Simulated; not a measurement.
```xyz
9
Lattice="4.2144 0.0000 0.0000 0.0000 4.2144 0.0000 0.0000 0.0000 26.9201" Properties=species:S:1:pos:R:3 pbc="T T T"
P     0.0000    2.1072    7.5000
In    2.1072    2.1072    8.9900
P     2.1072    0.0000   10.4800
In    0.0000    0.0000   11.9700
P     0.0000    2.1072   13.4601
In    2.1072    2.1072   14.9501
P     2.1072    0.0000   16.4401
In    0.0000    0.0000   17.9302
P     0.0000    2.1072   19.4202
```

Not relaxed (largest force 0.4 eV/Å); computed without spin polarisation.

Method: DFT PBE, scalar-relativistic, plane waves, PAW.

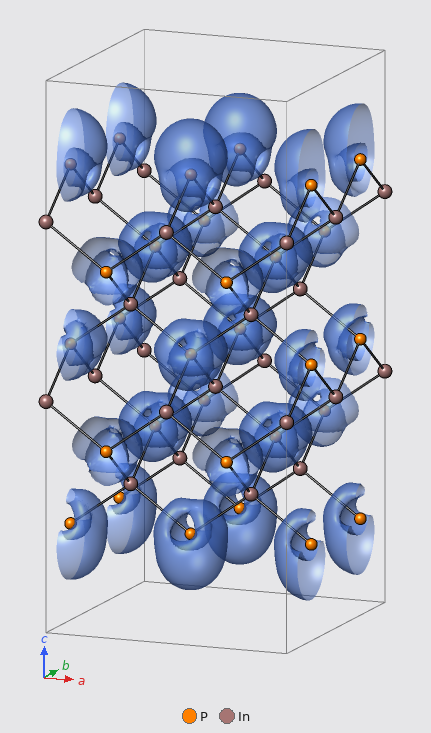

In4P5 (slab). Isosurface of the electron localisation function at 0.75 (blue), seen slightly off an axis. Core shells and regions of very low density are left out. Sticks mark near contacts.

In a PAW calculation such maps are meaningful between the atoms, not at the nuclei.

Question: Where are the electrons localised?

Answer: The surface consists of five regions wrapped around P (the valence shell of each), counted in one cell of 9 atoms. Counts are for one cell; the picture repeats the cell along the surface.

Values along some short contacts:
In–P (2.58 Å): the ELF peaks at about 0.90 in the valence shell of P, 0.9 Å from its nucleus, and is about 0.55 at the midpoint.

Question: Metal or insulator at this level of theory?

Answer: It is metallic or semimetallic at this level of theory: no gap opens.

The PBE single point behind this (9 atoms in its input) took 78 s on one thread of Intel Xeon at 2.7 GHz, with a peak memory of 0.78 GiB. Command: `dft run input.yaml --threads 1 --pin off --max-ram 2560MiB --backend cpu --events-out ev --progress --plain --runs-dir out`. The host was shared, and the program was a development build.
